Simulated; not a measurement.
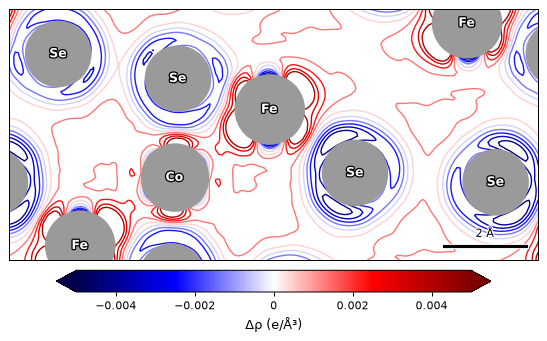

Fe2CoSe4: difference of two self-consistent densities at the same geometry, ρ(PBEsol) − ρ(PBE), on the (010) plane of the conventional cell. Grey discs cover the cores, where the PAW densities can't be compared. Cores are masked to 0.9 Å (Fe), 0.8 Å (Co) and 0.8 Å (Se).

Space group C2/m; spin-polarised. The cell comes from a database of computed structures, not from a measurement.

Both runs: unnamed code, scalar-relativistic, plane waves and PAW, same cutoff, k-points and PAW files (made with PBE).

Question: What differs between the two levels of theory?

Answer: Against PBE, and outside the masked cores, the largest gain lies at the edge of the masked core of Fe, and the largest loss, 0.005 e/Å³, lies 0.9 Å from a selenium nucleus.
- Bader charges are Fe +0.66, Co +0.41 and Se −0.43 e with PBE and Fe +0.62, Co +0.38 and Se −0.41 e with PBEsol.
- At this volume the pressure is 0 GPa with PBE and −6 GPa with PBEsol.
- The integrated |spin density| goes from 4.6 to 4.5 μB in the cell of the calculation.

Of two timed runs behind this (inputs of 7 atoms), the shorter took 4.9 min of wall time and the longer 5.2 min, on 2 threads of Arm Neoverse N1. Launch command: `dft run input.yaml --threads 2 --pin off --max-ram 4096MiB --backend cpu --events-out ev --progress --plain --runs-dir out`. The hosts were shared, and the program was a development build.
